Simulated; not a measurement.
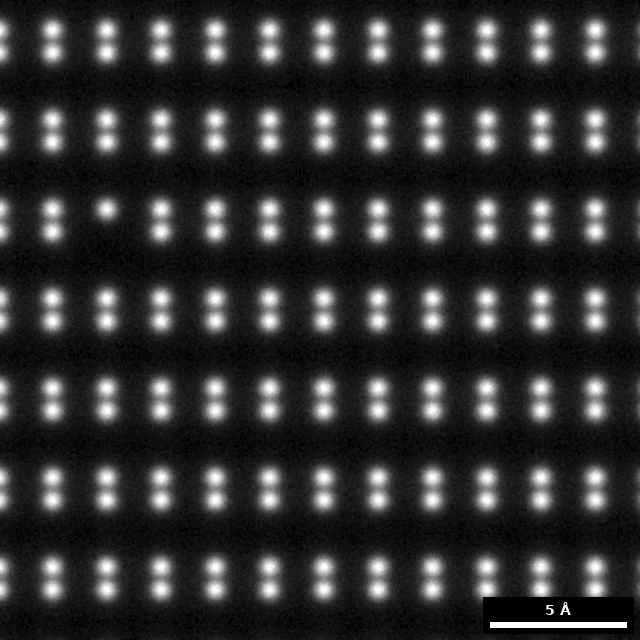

Dark-field STEM-like image of Ge (P6_3/mmc, No. 194) along [210]. Simulation: incoherent imaging, intensity Z^1.7 per atom, probe width 0.50 Å, thin sample. The probe carries 25 % of its weight in a tail 2.5 times as wide. The display is stretched by a gamma of 0.65; percentages refer to the linear signal. Shot noise was added.

The sample is 1 repeat (6.9 Å) thick. One point defect was put into the perfect crystal, without relaxing the atoms around it. Brightness is counted from the darkest point of the image. Host structure: coordinates from a relaxation with DFT PBEsol, scalar-relativistic, plane waves, PAW.

Question: Where is the defect (in Å from the left and the top edge), and what does its contrast suggest?

Answer: At about 4 Å from the left and 9 Å from the top. The column has all but vanished there, which points to a vacancy or a much lighter atom. The column holds 1 atom (Ge) through the sample, and one Ge atom is missing, so its peak vanishes.

The PBEsol cell relaxation behind this (4 atoms in its input) took 26 s (wall time) on one thread (processor not recorded). The program was a development build.
